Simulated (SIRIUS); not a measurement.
## Energy of TiAl along an even scaling of the cell

System: TiAl (P-6m2, 2 atoms in the cell).
Method: Kohn-Sham DFT of a periodic cell, PBEsol, dojo-sr-pbesol-0.4.1-standard, no spin polarisation (SIRIUS 7.12.0).

The 7 runs differ only in the geometry, by an even scaling of the cell at fixed fractional positions. The structure derives from a Materials Project entry.

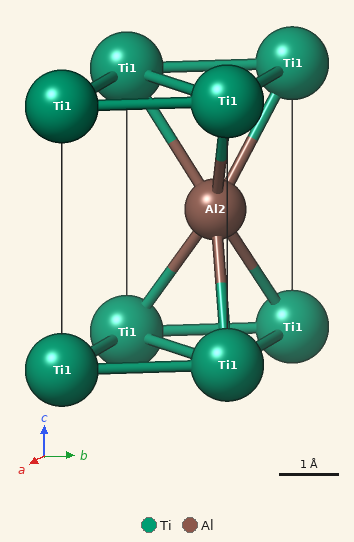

Figure 1. The structure of run 4 (ball-and-stick view of the cell of the calculation, seen slightly off an axis; atoms are numbered from 1 in the order of the input).

### Input of run 4
```
{
  "control": {
    "processing_unit": "cpu",
    "verbosity": 2,
    "num_bands_to_print": 14,
    "print_forces": true,
    "print_stress": true
  },
  "parameters": {
    "electronic_structure_method": "pseudopotential",
    "xc_functionals": ["XC_GGA_X_PBE_SOL", "XC_GGA_C_PBE_SOL"],
    "gk_cutoff": 9.2,
    "pw_cutoff": 18.4,
    "ngridk": [11, 11, 6],
    "shiftk": [0, 0, 0],
    "smearing": "fermi_dirac",
    "smearing_width": 0.0018374661,
    "num_bands": 14,
    "num_mag_dims": 0,
    "num_dft_iter": 100,
    "energy_tol": 1e-08,
    "density_tol": 1e-06
  },
  "iterative_solver": {
    "type": "davidson",
    "min_tolerance": 1e-10
  },
  "mixer": {
    "type": "anderson",
    "beta": 0.7,
    "max_history": 8
  },
  "settings": {
    "tol_ne": 1e-10,
    "pseudo_grid_cutoff": 6.5
  },
  "unit_cell": {
    "lattice_vectors": [
      [5.418340347286, 0.0, 0.0],
      [-2.709170173549, 4.692420387043, 0.0],
      [0.0, 0.0, 8.840295658268]
    ],
    "atom_coordinate_units": "lattice",
    "atom_types": ["Ti", "Al"],
    "atom_files": {
      "Al": "Al.json",
      "Ti": "Ti.json"
    },
    "atoms": {
      "Ti": [
        [0.0, 0.0, 0.0]
      ],
      "Al": [
        [0.3333333333, 0.6666666667, 0.5]
      ]
    }
  }
}
```

Command:
```bash
upf_to_json Al.upf
upf_to_json Ti.upf
OMP_NUM_THREADS=1 sirius.scf --input=sirius.json --output=out.json --task=0
```

Run 2 has the same physical settings and fractional positions; its lattice vectors (Å) are:
```
   2.828511    0.000000    0.000000
  -1.414255    2.449562    0.000000
   0.000000    0.000000    4.614858
```

### Results, with one run withheld

```csv
run,volume per atom (Å³),"free energy per atom, from the lowest run given (meV)",pressure (GPa)
1,15.654,6.75,4.15
2,15.987,?,?
3,16.320,0.00,−0.76
4,16.653,3.81,−2.89
5,16.986,11.83,−4.81
6,17.320,23.66,−6.56
7,17.653,38.94,−8.14
```

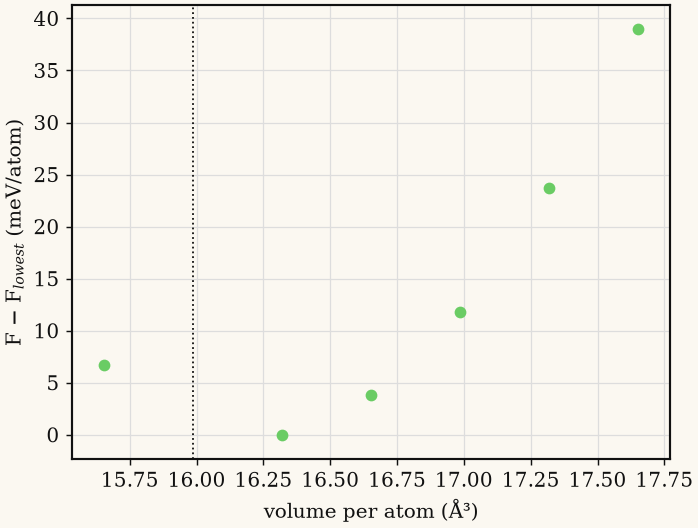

Figure 2. Free energy per atom of the runs given; the dotted line marks run 2.

Fit the runs given and predict run 2.

A cubic polynomial in V^(−2/3) (the Birch–Murnaghan form), fitted to the 6 runs given, misses them by at most 0.01 meV per atom. With x = V^(−2/3) − 0.15280 Å⁻², it reads F = 5.5651 − 3498 x + 5.259e+05 x² − 3.1304e+05 x³ (meV per atom). At run 2 it gives 0.82 meV per atom, and the run itself gives 0.82. The slope of the fit gives a pressure −dF/dV of 1.58 GPa there, and the run prints 1.58 GPa. The fit has its minimum at 16.209 Å³ per atom, where V d²F/dV² gives 112 GPa. Cell shape and fractional positions are held, so this is the stiffness under even scaling; the relaxed bulk modulus wasn't computed.

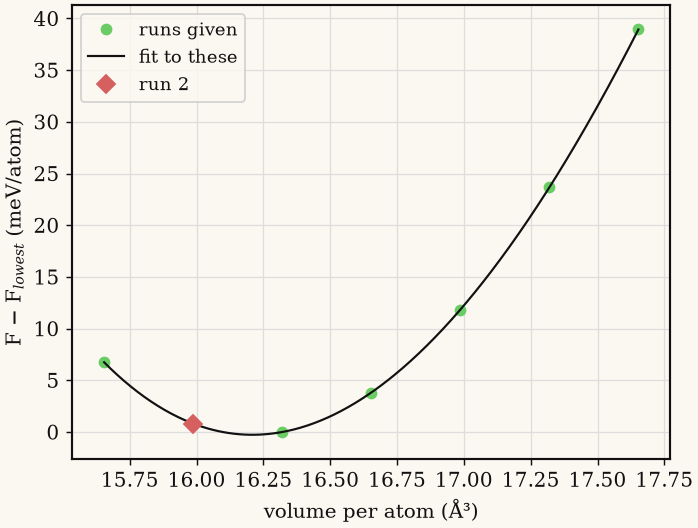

Figure 3. The fit and the withheld run.

### Some lines of the output (run 2)
```
[...]
[find] Efermi                         :       0.39970743
[find] Total energy                   :     -61.63878418 (Ha),    -123.27756836 (Ry)
[find] Free energy (E-TS)             :     -61.63961576 (Ha),    -123.27923152 (Ry)
[find] Efermi                         :       0.39970730
[find] Free energy (E-TS)             :     -61.63961577 (Ha),    -123.27923153 (Ry)
[find] Efermi                         :       0.39970639
[find] Total energy                   :     -61.63878418 (Ha),    -123.27756837 (Ry)
[find] Efermi                         :       0.39970605
[find] Total energy                   :     -61.63878419 (Ha),    -123.27756837 (Ry)
[find] Free energy (E-TS)             :     -61.63961577 (Ha),    -123.27923154 (Ry)
[find] Efermi                         :       0.39970667
[find] Efermi                         :       0.39970646
[find] Efermi                         :       0.39970638
[find] Efermi                         :       0.39970630
```

Run times: 7 timed runs behind this (PBEsol single point; inputs of 2 atoms) took 80 to 98 s of wall time each (median 86 s), on one thread of Intel Xeon Platinum 8259CL (Skylake/Cascade Lake). The hosts were shared with other jobs.
